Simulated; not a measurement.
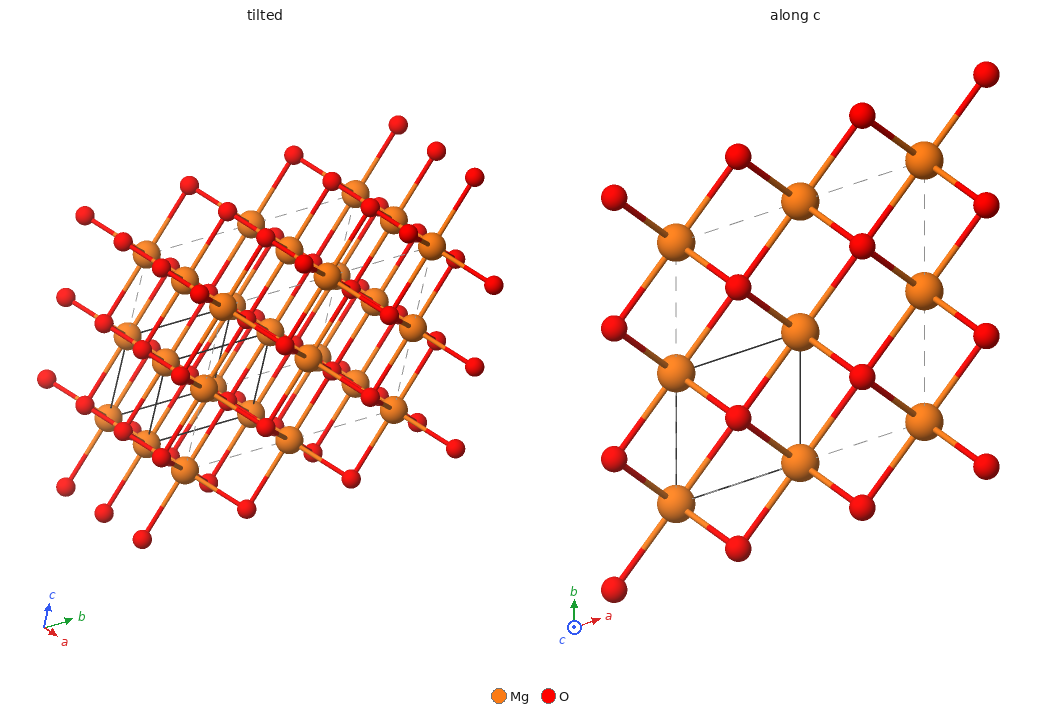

The crystal in a ball-and-stick representation, seen slightly off an axis and along the c axis. The structure is repeated 2×2×2 times; solid lines mark one simulation cell. Some neighbours outside the box are added.

Here is the input:
```yaml
crystal:
  lattice:
    - [0.0, 2.13515, 2.13515]
    - [2.23123175, 0.0, 2.13515]
    - [2.23123175, 2.13515, 0.0]
  atoms:
    - { symbol: Mg, position: [0.0, 0.0, 0.0] }
    - { symbol: O, position: [0.5, 0.5, 0.5] }
basis:
  ecutwfc: 420
kpoints:
  mp_grid: { grid: [10, 10, 10] }
hamiltonian:
  xc: pbe
scf:
  occupations: { method: gaussian, width: 0.05 }
output:
  forces: true
  stress: true
  eigenvalues: true
  write_density: true
  write_potential: true
  elf: true
  volumetric_format: npy
```
Run as:
```sh
dft run input.yaml --threads 1 --pin off --max-ram 2560MiB --backend cpu --events-out ev --progress --plain --runs-dir out
```

Calculation details: DFT PBE, scalar-relativistic, plane waves, PAW; a cutoff energy of 420 eV, a 10×10×10 grid in reciprocal space, Gaussian smearing of 0.05 eV, no spin polarisation.

Does it come out as a metal, or with a gap?

Answer. An insulator at this level, with a gap of 3.89 eV on the k-mesh (the true edges may lie between mesh points, so the gap can be somewhat smaller).

What is the computed pressure?

Answer. The computed pressure is -6.9 GPa (stretched: it would shrink). The stress isn't hydrostatic: its largest component is 10.2 GPa in size.

Provenance: a measured structure from the Crystallography Open Database. The cell was then strained or its atoms displaced on purpose. The program was used for an electronic-structure calculation on it.

At this level of theory the run's own cell isn't at rest (stretched, at -7 GPa), so its distances can differ from those at equilibrium, the more so the softer the solid.

The PBE single point behind this (2 atoms in its input) took 1.4 s (wall time) on one thread of Intel Xeon Platinum 8488C (Sapphire Rapids), with a peak memory of 0.35 GiB. The host was shared, so the time is rough. The program was a development build.
